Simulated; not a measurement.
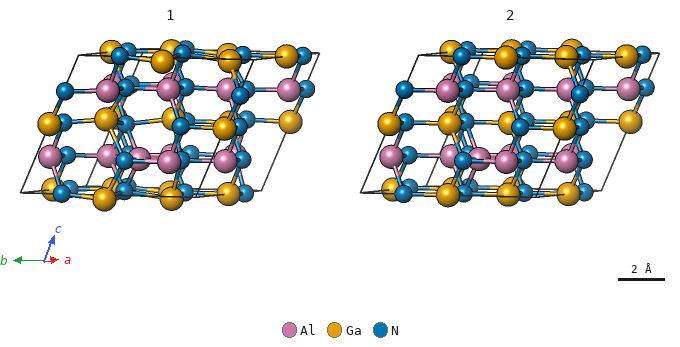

Two geometries of a defect cell of composition Al9Ga8N16, drawn at one scale. One is the start of a relaxation, the other its converged end. Style: ball-and-stick. Shown: the cell of the calculation (origin shifted), from a free direction.

The calculation used an electronic-structure code, DFT PBE, scalar-relativistic, plane waves, PAW. Set-up: plane-wave cutoff 420 eV; k-point mesh 2 × 2 × 2; occupations gaussian; smearing width 0.01 eV; mesh shifted by (0.5, 0.5, 0.5); collinear spin; atoms relaxed in a fixed cell; force threshold 0.025 eV/Å; at most 45 steps.

### Which one is relaxed?

Structure 1 is the relaxed one. Case: Al interstitial, charge +0, atoms relaxed at the host's cell. The largest moves, 0.26 Å, are those of Ga atoms. Largest moves by element: Ga 0.26 Å, Al 0.24 Å, N 0.11 Å. The cell doesn't change. Some distances before and after: Al–Ga 2.240 → 2.502 Å, Al–Al 2.232 → 2.467 Å, Ga–N 1.968 → 2.118 Å, Al–N 1.968 → 1.863 Å. Among the angles between lasting bonds that change: N–Ga–N 110.6° → 93.3°, N–Al–N 112.3° → 95.8°, N–Ga–N 110.6° → 124.1°. Over 5 accepted moves (6 points after the start) the energy falls by 3.659 eV per cell of the calculation. Largest force component: 5.1 eV/Å at the start, 0.025 eV/Å at the end. 1 step only repeated the SCF at the same geometry. The program noted that the starting moments weren't kept.

Limits of the set-up: the k-point mesh may be coarse for a cell with partly filled bands; the periodic images lie only 7.8 Å apart, so the values are limited by the cell's size.

Run time: a run of the PBE relaxation behind this (33 atoms in its input) needed 2.1 min (wall time) on 4 threads of Arm Neoverse V1, with a peak memory of 1.3 GiB. Launch command: `dft run input.yaml --threads 4 --pin off --max-ram 6144MiB --backend cpu --events-out ev --progress --plain --runs-dir out`. The machine was shared with other jobs. The program was a development build.
